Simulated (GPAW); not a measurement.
# InCo3N (Pm-3m) in GPAW: a series of runs, part 2 of 4

GPAW 26.7.0. Earlier steps stand in the parts before.

## (3) Band structure, PBE, collinear spin, ferromagnetic start

Input file run.py:

```python
from ase.dft.bandgap import bandgap
from ase.io import read, write
from ase.units import Bohr, GPa
from gpaw import GPAW, PW
from gpaw.elf import elf_from_dft_calculation

atoms = read('InCo3N.xyz')
atoms.set_initial_magnetic_moments([0.0, 2.0, 2.0, 2.0, 0.0])

calc = GPAW(mode=PW(800),
            xc='PBE',
            kpts={'size': (5, 5, 5), 'gamma': True},
            occupations={'name': 'fermi-dirac', 'width': 0.05},
            nbands=42,
            convergence={'density': 1e-05, 'energy': 1e-05},
            maxiter=150,
            txt='gpaw.txt')
atoms.calc = calc
energy = atoms.get_potential_energy()
forces = atoms.get_forces()
stress = atoms.get_stress()
calc.write('gs.gpw')
write('result.traj', atoms)
print(f'Energy: {energy:.6f} eV')
print('Forces (eV/A):')
print(forces.round(4))
print('Stress (GPa):', (stress / GPa).round(3))
print('Moments:', calc.get_magnetic_moments().round(3))
print('Fermi level:', round(calc.get_fermi_level(), 4), 'eV')
print(f'Gap: {bandgap(calc)[0]:.4f} eV, direct: {bandgap(calc, direct=True)[0]:.4f} eV')

# fields on the real-space grid
write('density.cube', atoms, data=calc.get_pseudo_density() * Bohr**3)
write('potential.cube', atoms, data=calc.get_electrostatic_potential())
write('spin.cube', atoms, data=(calc.get_pseudo_density(spin=0) - calc.get_pseudo_density(spin=1)) * Bohr**3)
write('elf.cube', atoms, data=elf_from_dft_calculation(calc).data)

path = atoms.cell.bandpath('GXMGRX,MR', npoints=60, eps=1e-4)
bs_calc = calc.fixed_density(kpts=path, symmetry='off', nbands=59,
                             convergence={'bands': 'CBM+6.0', 'eigenstates': 1e-6}, txt='bands.txt')
bs = bs_calc.band_structure()
bs.write('bs.json')
print(f'Gap on the path: {bandgap(bs_calc)[0]:.4f} eV')
```

Input file InCo3N.xyz:

```xyz
5
Lattice="3.8271013967 0.0000000000 0.0000000000 0.0000000000 3.8271013967 0.0000000000 0.0000000000 0.0000000000 3.8271013967" Properties=species:S:1:pos:R:3 pbc="T T T"
In     0.0000000000      0.0000000000      0.0000000000
Co     0.0000000000      1.9135506984      1.9135506984
Co     1.9135506984      0.0000000000      1.9135506984
Co     1.9135506984      1.9135506984      0.0000000000
N      1.9135506984      1.9135506984      1.9135506984
```

Potentials or basis: GPAW PAW data sets (gpaw-data 1.2.1), pw.

Started as:

```bash
$ OMP_NUM_THREADS=1 python run.py
```

gpaw.txt:

```text
__  _  _
 | _ |_)|_||  |
 |__||  | ||/\| - 26.7.0

Input parameters:
  mode=PW(ecut=800.0),
  convergence={'density': 1e-05, 'energy': 1e-05},
  kpts=MonkhorstPack(size=(5, 5, 5), gamma=True),
  maxiter=150,
  nbands=42,
  occupations=Occupations(name='fermi-dirac', width=0.05),
  xc=XC(name='PBE')

Diagonalizing LCAO Hamiltonian
Converting LCAO to pw mode
   .--------.
  /|        |
 * |        |
 |Co   N    |
 | |  Co    |
 | .--------.
 |/    Co  /
 In-------*

Atoms  # Å, Bohr magnetons
|   | symbol |        x |        y |        z |    initial magnetic moments |
|---|--------|----------|----------|----------|-----------------------------|
| 0 |     In | 0.000000 | 0.000000 | 0.000000 | ( 0.0000,  0.0000,  0.0000) |
| 1 |     Co | 0.000000 | 1.913551 | 1.913551 | ( 0.0000,  0.0000,  2.0000) |
| 2 |     Co | 1.913551 | 0.000000 | 1.913551 | ( 0.0000,  0.0000,  2.0000) |
| 3 |     Co | 1.913551 | 1.913551 | 0.000000 | ( 0.0000,  0.0000,  2.0000) |
| 4 |      N | 1.913551 | 1.913551 | 1.913551 | ( 0.0000,  0.0000,  0.0000) |

Unit cell  # Å
| periodic |        x |        y |        z |  lengths |    angles |
|----------|----------|----------|----------|----------|-----------|
|      yes | 3.827101 | 0.000000 | 0.000000 | 3.827101 | 90.000000 |
|      yes | 0.000000 | 3.827101 | 0.000000 | 3.827101 | 90.000000 |
|      yes | 0.000000 | 0.000000 | 3.827101 | 3.827101 | 90.000000 |

Number of symmetries: 48
Symmetry operations  # r_c * U_cc + t_c -> r_c
|    | kind |            matrix            |
|----|------|------------------------------|
|  0 |  E   |  1, 0, 0,  0, 1, 0,  0, 0, 1 |
|  1 |  σ   |  1, 0, 0,  0, 1, 0,  0, 0,-1 |
|  2 |  σ   |  1, 0, 0,  0, 0, 1,  0, 1, 0 |
|  3 |  C4  |  1, 0, 0,  0, 0, 1,  0,-1, 0 |
|  4 |  C4  |  1, 0, 0,  0, 0,-1,  0, 1, 0 |
|  5 |  σ   |  1, 0, 0,  0, 0,-1,  0,-1, 0 |
|  6 |  σ   |  1, 0, 0,  0,-1, 0,  0, 0, 1 |
|  7 |  C2  |  1, 0, 0,  0,-1, 0,  0, 0,-1 |
|  8 |  σ   |  0, 1, 0,  1, 0, 0,  0, 0, 1 |
|  9 |  C2  |  0, 1, 0,  1, 0, 0,  0, 0,-1 |
| 10 |  C3  |  0, 1, 0,  0, 0, 1,  1, 0, 0 |
| 11 |  S6  |  0, 1, 0,  0, 0, 1, -1, 0, 0 |
| 12 |  S6  |  0, 1, 0,  0, 0,-1,  1, 0, 0 |
| 13 |  C3  |  0, 1, 0,  0, 0,-1, -1, 0, 0 |
| 14 |  C4  |  0, 1, 0, -1, 0, 0,  0, 0, 1 |
[... 179 lines left out ...]
xc functional:
  name: PBE with 2 nearest neighbor stencil

convergence criteria:
- Maximum integral of absolute [dens]ity change: 1e-05 electrons / valence electron
- Maximum [total energy] change in last 3 cyles: 1e-05 eV / valence electron
- Maximum integral of absolute [eigenst]ate change: 4e-08 eV^2 / valence electron
maximum number of iterations: 150

SCF iterations
|iter     | |      energy | eigst |  dens |  magmom |
|---------|-|-------------|-------|-------|---------|
|iter:   1| |  -36.865925 | +0.51 |       |  +6.0105|
|iter:   2| |  -36.605707 | -1.51 | -0.90 |  +5.8797|
|iter:   3| |  -36.187052 | -1.68 | -0.96 |  +4.8168|
|iter:   4| |  -36.070706 | -2.19 | -1.16 |  +4.1913|
|iter:   5| |  -36.149875 | -2.64 | -1.42 |  +3.3066|
|iter:   6| |  -36.163025 | -3.58 | -1.95 |  +3.0043|
|iter:   7| |  -36.165639 | -4.01 | -2.28 |  +2.8394|
|iter:   8| |  -36.166121 | -4.68 | -2.64 |  +2.8145|
|iter:   9| |  -36.166148 | -5.39 | -3.14 |  +2.7984|
|iter:  10| |  -36.166135c| -5.87 | -3.47 |  +2.7793|
|iter:  11| |  -36.166110c| -6.63 | -3.97 |  +2.7739|
|iter:  12| |  -36.166114c| -7.60c| -4.49 |  +2.7746|
|iter:  13| |  -36.166116c| -7.79c| -4.86 |  +2.7750|
|iter:  14| |  -36.166116c| -8.39c| -5.62c|  +2.7750|

Converged in 14 steps
Energy contributions relative to reference atoms: (reference = -275165.270882)

Energy contributions:
  Kinetic:          68.625072
  Coulomb:         -57.402962
  Zero:              0.003344
  External:          0.000000
  Xc:              -47.377255
  Entropy:          -0.028629
  Spinorbit:         0.000000
  ----------------------------
  Free energy:     -36.180431
  Extrapolated:    -36.166116

dipole moment: (-23.104383, -23.104383, -23.104383)  # |e|*Ang

Total magnetic moment: (0.000000, 0.000000, 2.775044)

Local magnetic moments
|        x |        y |         z |
|----------|----------|-----------|
| 0.000000 | 0.000000 | -0.026263 |  # In   0
| 0.000000 | 0.000000 |  0.926626 |  # Co   1
| 0.000000 | 0.000000 |  0.926626 |  # Co   2
| 0.000000 | 0.000000 |  0.926626 |  # Co   3
| 0.000000 | 0.000000 |  0.058111 |  # N    4

Fermi level: 11.326
Eigenvalues  # (at kpt = [0.000, 0.000, 0.000])
| band index |      eig [eV] | occ [0-1] |      eig [eV] | occ [0-1] |
|------------|---------------|-----------|---------------|-----------|
|          0 |        -6.278 |     1.000 |        -6.106 |     1.000 |
|        ... |               |           |               |           |
|         14 |         8.164 |     1.000 |         8.865 |     1.000 |
|         15 |         9.723 |     1.000 |        10.328 |     1.000 |
|         16 |         9.723 |     1.000 |        10.328 |     1.000 |
|         17 |        10.036 |     1.000 |        10.635 |     1.000 |
|         18 |        10.036 |     1.000 |        10.635 |     1.000 |
|         19 |        10.036 |     1.000 |        10.635 |     1.000 |
[... 8 lines left out ...]
|         28 |        16.949 |     0.000 |        17.383 |     0.000 |
|         29 |        16.949 |     0.000 |        17.383 |     0.000 |
|        ... |               |           |               |           |
|         41 |        28.208 |     0.000 |        28.401 |     0.000 |

No gap
No difference between direct/indirect transitions

Forces  # eV/Ang
|        x |        y |        z |
|----------|----------|----------|
| -0.00000 | -0.00000 | -0.00000 |  # In   0
|  0.00000 | -0.00000 | -0.00000 |  # Co   1
| -0.00000 |  0.00000 |  0.00000 |  # Co   2
|  0.00000 |  0.00000 |  0.00000 |  # Co   3
| -0.00000 | -0.00000 | -0.00000 |  # N    4

Stress tensor  # eV/Ang^3
|         x |         y |         z |
|-----------|-----------|-----------|
| -0.025208 |  0.000000 |  0.000000 |
|  0.000000 | -0.025208 |  0.000000 |
|  0.000000 |  0.000000 | -0.025208 |

# Writing to gs.gpw (mode='')
```

stdout:

```text
Energy: -36.166116 eV
Forces (eV/A):
[[-0. -0. -0.]
 [ 0. -0. -0.]
 [-0.  0.  0.]
 [ 0.  0.  0.]
 [-0. -0. -0.]]
Stress (GPa): [-4.039 -4.039 -4.039  0.     0.     0.   ]
Moments: [-0.026  0.927  0.927  0.927  0.058]
Fermi level: 11.3261 eV
Gap: 0.0000 eV, direct: 0.0000 eV
Gap on the path: 0.0000 eV
```

bands.txt:

```text
Diagonalizing LCAO Hamiltonian
Converting LCAO to pw mode
convergence criteria:
- Maximum integral of absolute [eigenst]ate change: 1e-06 eV^2 / valence electron
maximum number of iterations: 150

SCF iterations
|iter     | |      energy | eigst |  dens |  magmom |
[... 68 lines left out ...]
         [0.5       , 0.5       , 0.        ],
         [0.5       , 0.5       , 0.0625    ],
         [0.5       , 0.5       , 0.125     ],
         [0.5       , 0.5       , 0.1875    ],
         [0.5       , 0.5       , 0.25      ],
         [0.5       , 0.5       , 0.3125    ],
         [0.5       , 0.5       , 0.375     ],
         [0.5       , 0.5       , 0.4375    ],
         [0.5       , 0.5       , 0.5       ]])),
  maxiter=150,
  nbands=59,
  occupations=Occupations(name='fermi-dirac', width=0.05),
  symmetry=Symmetry(point_group=False, time_reversal=False),
  xc=XC(name='PBE')
```

Wall time 3.6 min (1 thread of Arm Neoverse V2, shared host); peak memory 0.65 GiB.

What came out:

* Free energy: -36.1804 eV
* Pressure: 4.0 GPa
* Band gap along the path: none (metal or under the smearing width)
* Net moment: 2.78 μB per cell
* Site moments: In -0.03; Co +0.93; N +0.06 μB

Levels at the corners of the path, in eV from the Fermi level:
Spin up:
| point | band 22 | band 23 | band 24 | band 25 | band 26 | band 27 |
| --- | --- | --- | --- | --- | --- | --- |
| Γ | -0.98 | -0.98 | -0.63 | 1.29 | 2.43 | 2.43 |
| X | -0.98 | -0.90 | -0.90 | 1.47 | 1.81 | 4.25 |
| M | -0.57 | -0.46 | -0.46 | -0.23 | 3.46 | 3.56 |
| Γ | -0.98 | -0.98 | -0.63 | 1.29 | 2.43 | 2.43 |
| R | -0.89 | -0.89 | -0.89 | 0.84 | 0.84 | 0.84 |
| X | -0.98 | -0.90 | -0.90 | 1.47 | 1.81 | 4.25 |
| M | -0.57 | -0.46 | -0.46 | -0.23 | 3.46 | 3.56 |
| R | -0.89 | -0.89 | -0.89 | 0.84 | 0.84 | 0.84 |
Spin down:
```
point  band 18  band 19  band 20  band 21  band 22  band 23  band 24  band 25
    Γ    -0.69    -0.69    -0.69     0.37     0.37     0.37     0.52     1.84
    X    -0.93    -0.79    -0.79    -0.19     0.21     0.21     0.37     1.98
    M    -1.14    -0.61    -0.52    -0.49    -0.09     0.72     0.72     0.79
    Γ    -0.69    -0.69    -0.69     0.37     0.37     0.37     0.52     1.84
    R    -1.39    -1.39    -0.44    -0.44     0.34     0.34     0.34     1.76
    X    -0.93    -0.79    -0.79    -0.19     0.21     0.21     0.37     1.98
    M    -1.14    -0.61    -0.52    -0.49    -0.09     0.72     0.72     0.79
    R    -1.39    -1.39    -0.44    -0.44     0.34     0.34     0.34     1.76
```

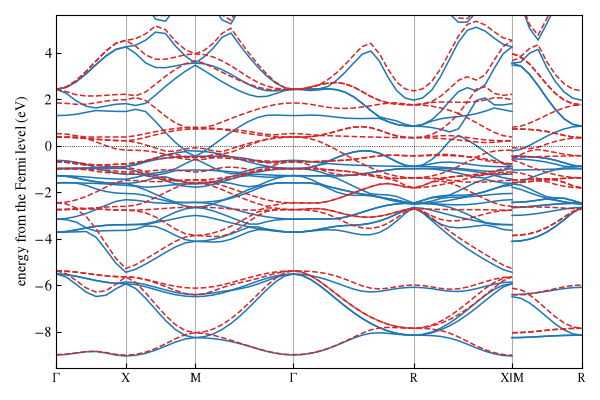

Bands along the path; spin up solid blue, spin down dashed red. Deeper bands lie below the picture.

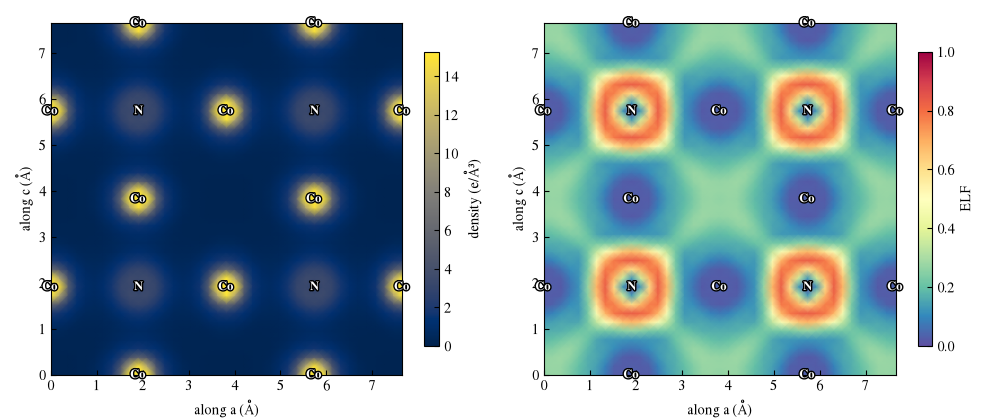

Density (left) and ELF (right) in the ac plane at y = 0.500 (fractional), which holds Co and N. Only atoms in the plane are labelled; the density scale stops at 15.27 e/Å³. Both are smooth pseudo-fields of the valence electrons: close to the nuclei they are not physical.

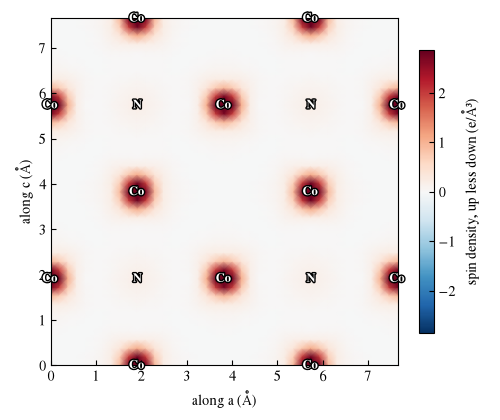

Spin density in the ac plane at y = 0.500 (fractional), which holds Co and N.

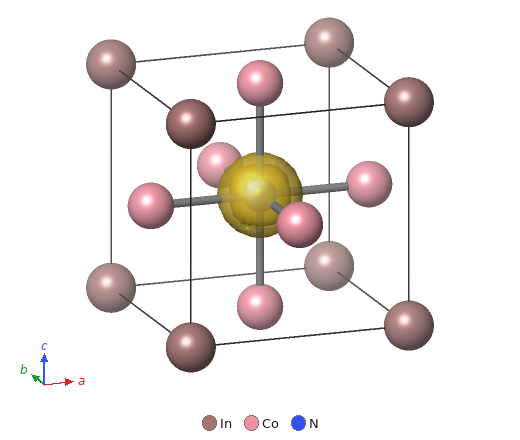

Surface of ELF = 0.77, just under the lower of the main maxima, in one cell; it is cut at the cell's faces.

The highest ELF values outside the cores: 0.83 in the shell around N, 0.6 Å from N.

Caveat: spin-orbit coupling is left out, which moves the levels of the heavy elements.

[end of part 2 of 4]
